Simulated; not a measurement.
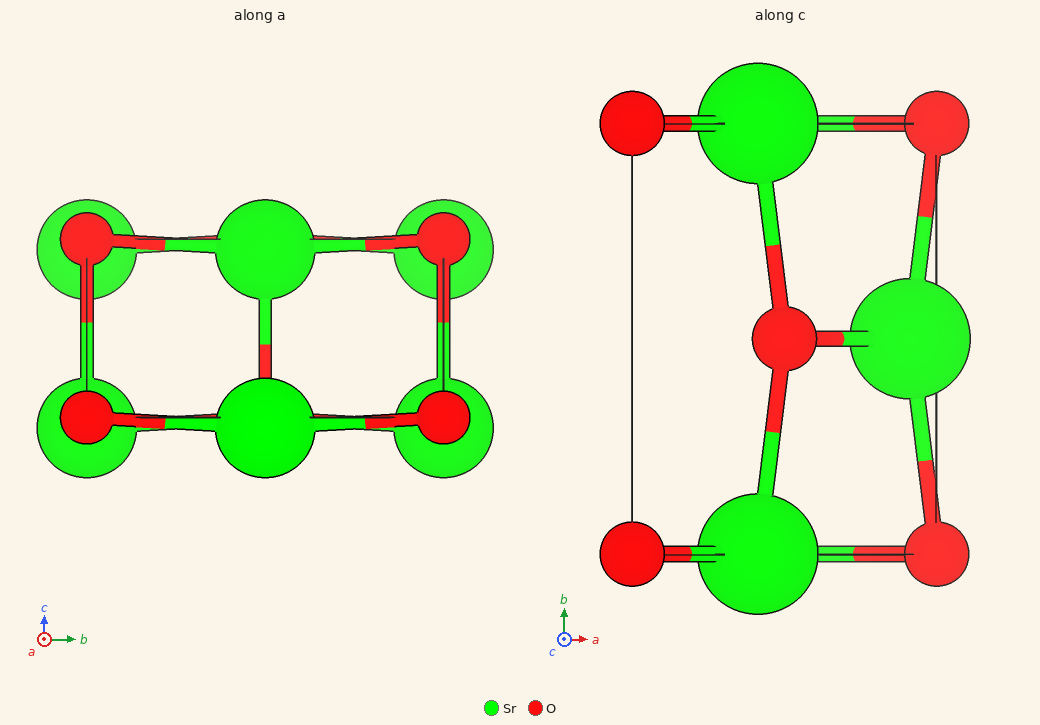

Shown here is a ball-and-stick view of the crystal, taken along the a axis and along the c axis. The edges of the conventional unit cell are marked.

SrO, space group Cm (No. 8), a = 5.14 Å, b = 5.14 Å, c = 3.63 Å, α = 90.00°, β = 135.00°, γ = 90.00°.

Calculation details: unnamed code, DFT r2SCAN, scalar-relativistic, plane waves, PAW; plane waves to 500 eV, k-points about 0.26 Å⁻¹ apart, Gaussian smearing of 0.05 eV, no spin polarisation.

### Classify it as metallic or gapped, with the value.

An insulator at this level, with a gap of 4.06 eV on the k-mesh (the true edges may lie between mesh points, so the gap can be somewhat smaller).

### Under what pressure is the structure?

The computed pressure is 4.5 GPa (compressed: it would expand). The stress isn't hydrostatic: its largest component is 10.8 GPa in size.

Its origin is a structure as deposited in the Crystallography Open Database. The cell was then strained or its atoms displaced on purpose. It was run through an electronic-structure code as a DFT input.

At this level of theory the run's own cell isn't at rest (compressed, at 5 GPa and forces up to 1.2 eV/Å), so its distances can differ from those at equilibrium, the more so the softer the solid.

Run time: the r2SCAN single point behind this (2 atoms in its input) took 16 s of wall time on one thread of Arm Neoverse V2, with a peak memory of 0.44 GiB. Launch command: `dft run input.yaml --threads 1 --pin off --max-ram 2560MiB --backend cpu --events-out ev --progress --plain --runs-dir out`. The host was shared, and the program was a development build.
